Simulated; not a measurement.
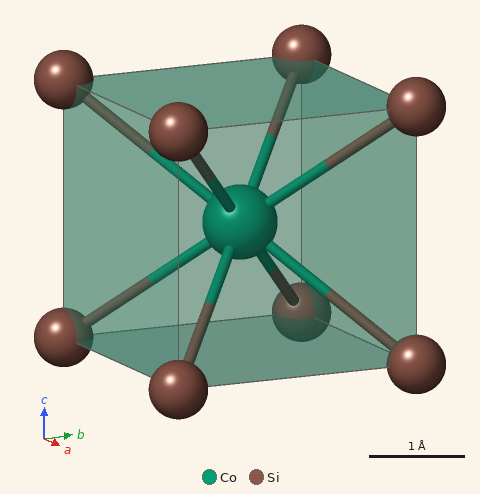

Coordination of Co in CoSi (Pm-3m). The shape measure S (0 to 100) is the computed least-squares distance from an ideal polyhedron; S = 0 means ideal. The structure is a calculation's input; it may be strained or unrelaxed.

Q: What geometry does the central atom have?

A: CoSi8: an essentially ideal cube (coordination number 8, S = 0.00; next best hexagonal bipyramid, S = 8.4).

Q: Does the central atom sit at the centroid of its ligands?

A: Yes, to within 0.01 Å; the site symmetry is m-3m.

Q: How long are the bonds?

A: 8 × Co–Si 2.41 Å. The next neighbour, not counted, lies at 2.78 Å.

Run time: the PBE single point behind this (2 atoms in its input) took 14 s on one thread (processor not recorded). The program was a development build.
